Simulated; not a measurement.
**RbNbWO₆: band-structure calculation (part 1 of 2)**

The run: band-structure calculation of RbNbWO₆ (18 atoms in the cell). Method and program: DFT, PBE, plane waves, PAW, no spin polarisation.

The structure derives from a Materials Project entry. The geometry comes from this level: r2SCAN. Figures and captions count atoms from 1; the log counts them from 0 in places.

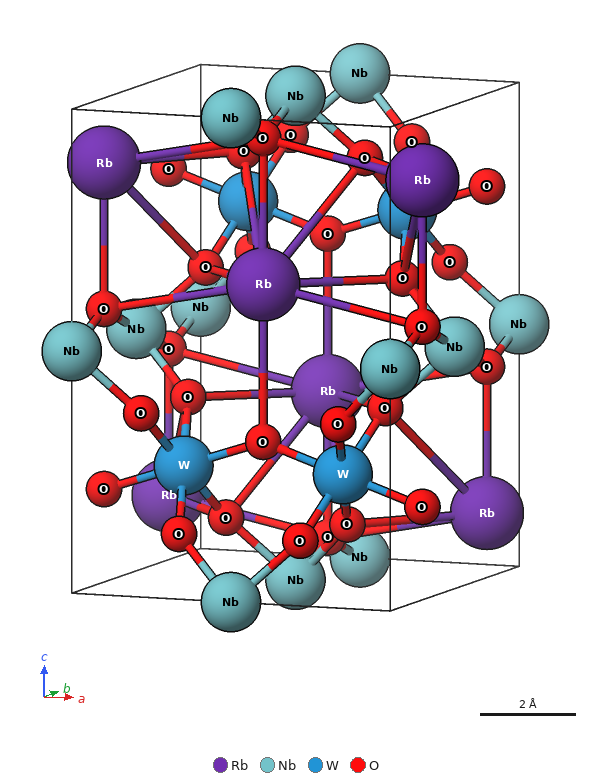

Figure 1. The input geometry (ball-and-stick view of the cell 2 times as large as that of the calculation, set on its symmetry axes, seen slightly off an axis). An atom can appear more than once, as a periodic image.

Summary

```json
{"quantity": "outcome", "value": "converged"}
{"quantity": "space group (tolerance 0.01 Å)", "value": "Imma (74)"}
{"quantity": "electrons treated", "value": "144"}
{"quantity": "free energy", "value": "−43231.8305 eV"}
{"quantity": "Fermi energy", "value": "7.422 eV"}
{"quantity": "gap on the k-point mesh", "value": "2.84 eV"}
{"quantity": "pressure", "value": "3.98 GPa"}
{"quantity": "largest force (length of the vector)", "value": "0.274 eV/Å"}
{"quantity": "hardware", "value": "1 × NVIDIA H100 80GB HBM3, 4 threads of AMD EPYC (Zen 3), 1656 GiB of memory available, shared host"}
{"quantity": "wall time", "value": "11 s (CPU time 22 s)"}
{"quantity": "peak memory", "value": "1.6 GiB"}
```

Remarks

Spin–orbit coupling is left out, which matters for W.

The input
```yaml
crystal:
  lattice:
    - [-3.6464960493, 3.67703818, 5.1938345028]
    - [3.6464960493, -3.67703818, 5.1938345028]
    - [3.6464960493, 3.67703818, -5.1938345028]
  atoms:
    - { symbol: Rb, position: [0.1167300858, 0.8667300858, 0.25] }
    - { symbol: Rb, position: [0.8832699142, 0.1332699142, 0.75] }
    - { symbol: Nb, position: [0.0, 0.5, 0.5] }
    - { symbol: Nb, position: [0.5, 0.5, 0.0] }
    - { symbol: W, position: [0.5, 0.5, 0.5] }
    - { symbol: W, position: [0.5, 0.0, 0.0] }
    - { symbol: O, position: [0.5579795758, 0.8079795758, 0.75] }
    - { symbol: O, position: [0.185645155, 0.435645155, 0.75] }
    - { symbol: O, position: [0.5600047695, 0.8181482499, 0.1229003138] }
    - { symbol: O, position: [0.1952479361, 0.4371044557, 0.3770996862] }
    - { symbol: O, position: [0.1952479361, 0.8181482499, 0.7581434804] }
    - { symbol: O, position: [0.5600047695, 0.4371044557, 0.7418565196] }
    - { symbol: O, position: [0.4420204242, 0.1920204242, 0.25] }
    - { symbol: O, position: [0.814354845, 0.564354845, 0.25] }
    - { symbol: O, position: [0.4399952305, 0.1818517501, 0.8770996862] }
    - { symbol: O, position: [0.8047520639, 0.5628955443, 0.6229003138] }
    - { symbol: O, position: [0.8047520639, 0.1818517501, 0.2418565196] }
    - { symbol: O, position: [0.4399952305, 0.5628955443, 0.2581434804] }
kpoints:
  mp_grid: { grid: [6, 6, 6] }
  band_path:
    path:
      - [[0.0, 0.0, 0.0], [0.5, 0.5, -0.5], [0.3732296710702, 0.6267703289298, -0.3732296710702]]
      - [[-0.3732296710702, 0.3732296710702, 0.3732296710702], [0.0, 0.0, 0.0], [0.3753025972738, -0.3753025972738, 0.3753025972738]]
      - [[0.6246974027262, 0.3753025972738, -0.3753025972738], [0.5, 0.5, -0.5]]
      - [[0.0, 0.0, 0.0], [4.156613820962e-17, 0.5, -6.226641748915e-18], [0.25, 0.25, 0.25], [0.5, 6.226641748915e-18, 1.351313440939e-16], [0.0, 0.0, 0.0], [5.956617235531e-17, -2.937276749284e-17, 0.5], [0.25, 0.25, 0.25]]
    npoints: 10
hamiltonian:
  xc: pbe
scf:
  occupations: { method: fermi_dirac, width: 0.02 }
  n_extra_bands: 8
output:
  forces: true
  stress: true
  eigenvalues: true
  write_density: true
  write_potential: true
  elf: true
  volumetric_format: npy
```

Log
```
scf.n_extra_bands = 8 over 72 filled bands (N_el = 144.0): the run solves 80 bands
Engine: dft, x86_64-unknown-linux-gnu
Pseudopotentials: kind: paw
Pseudopotential: Rb, paw, valence charge 9, recommended cutoff 420 eV (normal), Rb.paw
Pseudopotential: Nb, paw, valence charge 13, recommended cutoff 420 eV (normal), Nb.paw
Pseudopotential: W, paw, valence charge 14, recommended cutoff 420 eV (normal), W.paw
Pseudopotential: O, paw, valence charge 6, recommended cutoff 420 eV (normal), O.paw
Functional definition: PBE
  parameter kappa = 0.804
  parameter beta = 0.06672455060314922
  exchange = pbe_x(kappa = kappa, mu = beta*pi^2/3)
  correlation = pbe_c(beta = beta)
Crystal: 18 atoms, lattice volume = 278.562 Å³
Basis set: ecut = 420 eV, 5509 PW (Γ), exchange–correlation on 100×100×100 points (8 copies of the dense FFT grid, shifted against one another)
Bands: 80, of which v1, the nominal top of the filled ones, is band 72 counted from 1 (71 counted from 0)
Symmetry: 8 space group operations
Space group: Imma (ITA 74), of the structure as read, at distance tolerance 6.5e-5 Å
k-points: 46 of 216
Non-local potential: Rb, projectors of the file, l = 0: 3, l = 1: 2, l = 2: 2
Non-local potential: Nb, projectors of the file, l = 0: 3, l = 1: 2, l = 2: 2, l = 3: 1
Non-local potential: W, projectors of the file, l = 0: 3, l = 1: 2, l = 2: 2, l = 3: 1
Non-local potential: O, projectors of the file, l = 0: 2, l = 1: 2, l = 2: 1
PAW form: soft (Blöchl's): semilocal exchange-correlation on the pseudo side does not see the compensation charge
PAW one-centre angular grid: Rb, 110 points (default); XC on 64 Gauss nodes
PAW one-centre angular grid: Nb, 590 points (default); XC on 64 Gauss nodes
PAW one-centre angular grid: W, 590 points (default); XC on 64 Gauss nodes
PAW one-centre angular grid: O, 110 points (default); XC on 64 Gauss nodes
Initial density: superposition of atomic densities (neutral atoms: chi_scale 0, normalization atom), corrected by the library's trained network
Initial wavefunctions: pseudopotential atomic-orbital guess
Functional: x = pbe(κ = 0.804, μ = 0.2195149727645171), c = pbe(β = 0.06672455060314922)
SCF iter   1: F=—  HF=-43231.835187 eV  |F-HF|=—  |Δ(HF+E_count)|=         —  Δρ=2.26e-3  dr2=3.13e-2  ethr=1.77e-3  ⟨swp⟩=6.1  Hψ=14852  notcnv=0
preconditioner: auto → Resta (q_TF=auto, 2.444 Å⁻¹)  ε∞=6.0  [insulator: Δε(μ)=2.843 eV  Ē_g=10.572 eV  σ=0.020 eV  W_gap=1.00  n_scr=64 (ndim 8)  ℏωp=23.5 eV  f_vac=0.151  D(μ)=0.00/eV (n_scr^D=0)  ε∞_Penn≈6.0]
SCF iter   2: F=—  HF=-43231.832728 eV  |F-HF|=—  |Δ(HF+E_count)|=   2.46e-3  Δρ=1.25e-3  dr2=9.25e-3  ethr=2.17e-5  ⟨swp⟩=2.0  Hψ=6822  notcnv=0  defer=121
SCF iter   3: F=—  HF=-43231.831763 eV  |F-HF|=—  |Δ(HF+E_count)|=   9.65e-4  Δρ=9.23e-4  dr2=4.34e-3  ethr=6.42e-6  ⟨swp⟩=2.0  Hψ=5659  notcnv=0  defer=121
SCF iter   4: F=—  HF=-43231.830918 eV  |F-HF|=—  |Δ(HF+E_count)|=   8.45e-4  Δρ=2.81e-4  dr2=5.38e-4  ethr=3.01e-6  ⟨swp⟩=2.0  Hψ=5188  notcnv=0  defer=121
SCF iter   5: F=—  HF=-43231.830834 eV  |F-HF|=—  |Δ(HF+E_count)|=   8.45e-5  Δρ=1.48e-4  dr2=9.32e-5  ethr=3.73e-7  ⟨swp⟩=2.0  Hψ=5107  notcnv=0  defer=121
SCF iter   6: F=—  HF=-43231.830495 eV  |F-HF|=—  |Δ(HF+E_count)|=   3.38e-4  Δρ=5.39e-5  dr2=8.43e-6  ethr=6.47e-8  ⟨swp⟩=2.0  Hψ=5481  notcnv=0  defer=122
SCF iter   7: F=—  HF=-43231.830499 eV  |F-HF|=—  |Δ(HF+E_count)|=   3.82e-6  Δρ=5.42e-5  dr2=7.47e-6  ethr=5.85e-9  ⟨swp⟩=2.0  Hψ=6041  notcnv=0  defer=122
SCF iter   8: F=—  HF=-43231.830498 eV  |F-HF|=—  |Δ(HF+E_count)|=   1.03e-6  Δρ=8.82e-6  dr2=1.89e-7  ethr=5.19e-9  ⟨swp⟩=2.0  Hψ=6037  notcnv=0  defer=122
SCF iter   9: F=-43231.830499 eV  HF=-43231.830499 eV  |F-HF|=2.13e-8  |Δ(HF+E_count)|=   2.42e-7  Δρ=2.11e-6  dr2=1.15e-8  ethr=6.94e-11  ⟨swp⟩=15.6  Hψ=40794  notcnv=0
SCF 1 converged in 9 iterations: F = -43231.830499 eV  dr2 = 1.15e-8
  greatest PAW one-centre occupation: 1.000 electrons in one spin orbital (limit 2), on the W atom at site 5 (counted from 0), in its partial waves of l = 0
NSCF: frozen V_eff on 114 k-points, pencils in batches of 32, up to order 352
SCF converged after 9 iterations
Free energy (F): -43231.830499 eV
Harris-Foulkes:  -43231.830499 eV  (|F-HF|=2.13e-8)
Internal energy: -43231.830499 eV  (E = F + TS)
E sigma→0 (E₀):  -43231.830499 eV
Fermi energy:    7.422165 eV
--- Per-component energies (eV) ---
  E_band       = -1261.000399
  E_kinetic    = 4171.753402
  E_local      = -13230.300515  (includes V_loc(G=0)·N_el)
  E_nonlocal   = 1142.663404
  E_hartree    = 4959.434744
  E_xc         = -2030.540274
  E_vxc        = -2304.755161  (∫ρ·V_xc dr)
  E_paw        = -30398.317589  (= ΣΔE_a)
  E_vpaw       = -959.261615  (= ΣTr[D̂ρ^β])
  E_aug_tail   = 0.029269  (compensation charges beyond the density's cutoff)
  E_ewald      = -7846.552939
  E_smearing   = -0.000000  (= −TS)
  E_closure    = 0.000000  (closes the sum)
  Σ components = -43231.830499   (vs F -43231.830499, Δ=0.00e0)
--- Forces (eV/Å), atoms counted from 1 ---
  atom   1  Rb     0.00000000     0.00000000     0.00901543
  atom   2  Rb     0.00000000     0.00000000    -0.00901543
  atom   3  Nb     0.00000000     0.00000000     0.00000000
  atom   4  Nb     0.00000000     0.00000000     0.00000000
  atom   5  W      0.00000000     0.00000000     0.00000000
  atom   6  W      0.00000000     0.00000000    -0.00000000
  atom   7  O      0.00000000     0.00000000     0.20085519
  atom   8  O      0.00000000     0.00000000    -0.14734635
  atom   9  O      0.03279376     0.22832927    -0.14849943
  atom  10  O     -0.03279376    -0.22832927    -0.14849943
  atom  11  O      0.03279376    -0.22832927    -0.14849943
  atom  12  O     -0.03279376     0.22832927    -0.14849943
  atom  13  O      0.00000000     0.00000000    -0.20085519
  atom  14  O      0.00000000     0.00000000     0.14734635
  atom  15  O     -0.03279376    -0.22832927     0.14849943
  atom  16  O      0.03279376     0.22832927     0.14849943
  atom  17  O     -0.03279376     0.22832927     0.14849943
  atom  18  O      0.03279376    -0.22832927     0.14849943
  max |Σ_I F_I| component: 2.78e-17 eV/Å
--- Stress (GPa, compression-positive) ---
        3.810597       0.000000       0.000000
        0.000000       4.138168       0.000000
        0.000000       0.000000       3.991216
  P = ⅓ Tr σ = 3.9800 GPa (39.800 kbar)
--- Band table (eV; the first three rows and the last of 46) ---
  k-point 0: bands = ["-68.2378", "-68.2365", "-48.3660", "-48.3589", "-32.5856", "-32.5034", "-32.5004", "-32.4976", "-32.4926", "-32.4642", "-24.6631", "-24.5704", "-24.5641", "-24.5592", "-24.5532", "-24.4178", "-18.8215", "-18.8077", "-11.8689", "-11.2295", "-11.2180", "-11.0684", "-10.9228", "-10.5230", "-10.2208", "-9.7510", "-9.7388", "-9.7183", "-9.7051", "-9.1701", "-2.9706", "-2.9533", "-2.9445", "-2.8667", "-2.8524", "-2.8417", "-0.3516", "0.3690", "0.4849", "0.5157", "0.6447", "0.8813", "1.1566", "1.4174", "1.4187", "1.5717", "3.5010", "3.5496", "3.7271", "3.7677", "3.9517", "4.0164", "4.0543", "4.0566", "4.1352", "4.3901", "4.3965", "4.5440", "4.5703", "4.6162", "4.6365", "4.6448", "4.6477", "4.8924", "4.9943", "5.0249", "5.1532", "5.2456", "5.2555", "5.4780", "5.4949", "5.6415", "8.8244", "8.8626", "8.9748", "9.2426", "9.4607", "9.6879", "9.7193", "9.7580"]
  k-point 1: bands = ["-68.2377", "-68.2366", "-48.3655", "-48.3594", "-32.5786", "-32.5030", "-32.5029", "-32.4980", "-32.4920", "-32.4693", "-24.6474", "-24.5699", "-24.5637", "-24.5604", "-24.5542", "-24.4348", "-18.8205", "-18.8086", "-11.7897", "-11.2095", "-11.1699", "-11.0207", "-10.8858", "-10.4461", "-10.3299", "-9.8371", "-9.8333", "-9.7265", "-9.7249", "-9.2749", "-2.9615", "-2.9500", "-2.9345", "-2.8713", "-2.8528", "-2.8457", "-0.1202", "0.4316", "0.5030", "0.7162", "0.7942", "0.9927", "1.2307", "1.4967", "1.5909", "1.6524", "3.1038", "3.1359", "3.1670", "3.7432", "3.7748", "3.7770", "3.9290", "4.0503", "4.0546", "4.2614", "4.3401", "4.3896", "4.4470", "4.6372", "4.6543", "4.8515", "4.9796", "4.9821", "5.1106", "5.1313", "5.1981", "5.2650", "5.3590", "5.4244", "5.5017", "5.5229", "8.9979", "9.0544", "9.1173", "9.3993", "9.4862", "9.6380", "9.8328", "9.8424"]
```
